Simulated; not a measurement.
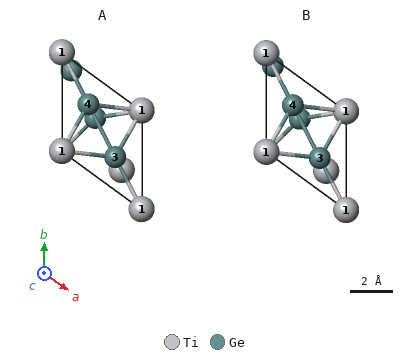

Two geometries of a crystal of TiGe$_{2}$ (set up in P1), drawn at one scale. One is the start of a relaxation, the other its converged end. Style: ball-and-stick. Shown: the cell of the calculation, reduced to other axes, along the c axis. Lengths and directions refer to the drawn axes.

Level of theory: DFT PBEsol, scalar-relativistic, plane waves, PAW. Settings: plane-wave cutoff 420 eV; k-point mesh 10 × 10 × 10; occupations gaussian; smearing width 0.15 eV; no spin polarisation; atoms relaxed in a fixed cell; force threshold 0.01 eV/Å; at most 80 steps.

Q: Which of the two is the end point?

A: Structure B is the relaxed one. The atom that moves furthest is a Ge atom (0.25 Å along [−2 2 −1]). By element the largest moves are Ge 0.25 Å, Ti 0.05 Å. The lattice vectors keep their values. Near-neighbour distances that change, for instance: Ge–Ti 3.119 → 2.828 Å, Ge–Ge 2.581 → 2.869 Å, Ge–Ge 3.035 → 2.859 Å, Ge–Ti 2.770 → 2.609 Å. The space group (tolerance 0.01 Å) goes from P1 (No. 1) to Fddd (No. 70). The energy falls by 45.8 meV per atom in 3 accepted moves (4 points after the start). Largest force component: 1.7 eV/Å at the start, 0.0031 eV/Å at the end. 1 step only repeated the SCF at the same geometry. Cost: 11 min on 2 threads of Arm Neoverse V1 (shared host), peak memory 1.7 GiB.
